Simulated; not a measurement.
Consider Ti$_{5}$Te$_{4}$.

Input

```
crystal:
  lattice:
    - [0.0, 0.0, 3.783306]
    - [5.097233, -5.097233, 1.891653]
    - [5.097233, 5.097233, -1.891653]
  atoms:
    - { symbol: Te, position: [0.2797, 0.7792, 0.3386] }
    - { symbol: Te, position: [0.0589, 0.6614, 0.7792] }
    - { symbol: Te, position: [0.7203, 0.2208, 0.6614] }
    - { symbol: Te, position: [0.9411, 0.3386, 0.2208] }
    - { symbol: Ti, position: [0.0, 0.0, 0.0] }
    - { symbol: Ti, position: [0.3752, 0.9392, 0.6896] }
    - { symbol: Ti, position: [0.3144, 0.3104, 0.9392] }
    - { symbol: Ti, position: [0.6248, 0.0608, 0.3104] }
    - { symbol: Ti, position: [0.6856, 0.6896, 0.0608] }
  symmetry: { tolerance: 0.0003 }
kpoints:
  mp_grid: { grid: [3, 3, 3], shift: [0, 0, 0] }
magnetization:
  spin_polarized: false
scf:
  occupations: { method: gaussian, width: 0.0178 }
hamiltonian:
  pseudopotentials: { kind: paw }
  xc: hse06
basis:
  ecutwfc: 420
  fft_grid_basis: typed
output:
  forces: true
  stress: true
  eigenvalues: true
  bader: true
  populations: true
  elf: true
  write_potential: true
  volumetric_format: npy
  dos:
    e_range: [-12, 8]
    de: 0.05
    projected: { site_lists: { Te: [Te], Ti: [Ti] } }
```

Below, planes, directions and counts refer to the conventional cell (a = 10.19 Å, b = 10.19 Å, c = 3.78 Å, α = 90.00°, β = 90.00°, γ = 90.00°).

Space group I4/m; not relaxed (largest force 0.3 eV/Å); computed pressure about −3 GPa in this cell; computed without spin polarisation.

Computed with DFT, PAW plane waves, HSE06.

Question: Predict the electron localisation function between the atoms.

Answer: Ti–Te (2.78 Å): the ELF is about 0.50 at the midpoint.
Ti–Te (2.91 Å): the ELF peaks at about 0.55 in the valence shell of Te, 1.2 Å from its nucleus, and is about 0.40 at the midpoint.

Question: What Bader charges does the calculation give?

Answer: Electrons move from Ti towards Te. Bader charges: Te −1.27 and Ti +0.82 to +1.07 e.

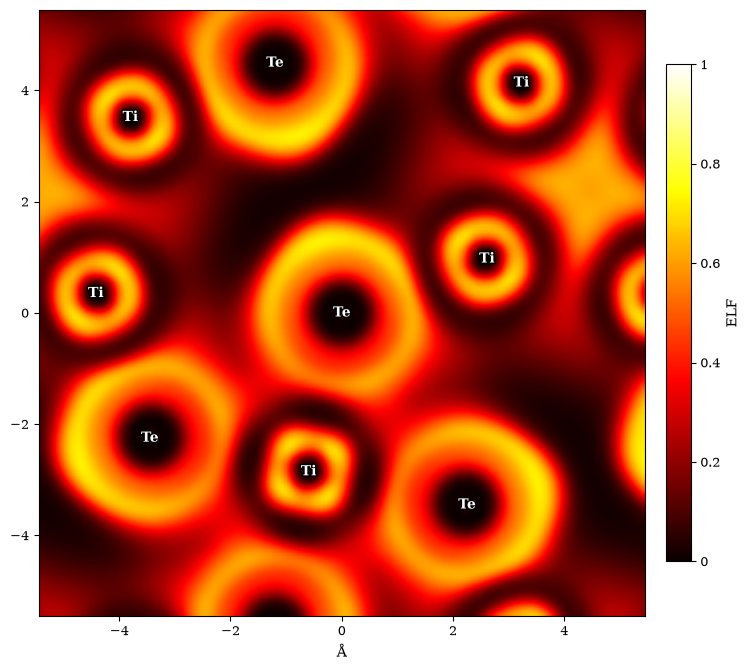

Computed electron localisation function on the (001) plane of the conventional cell. 

Core electrons are frozen (PAW), and the valence fields are smoothed inside the atomic spheres.

Cost: the run behind this (9 atoms in its input) took 2.5 min of wall time on 2 threads (processor not recorded). The program was a development build.
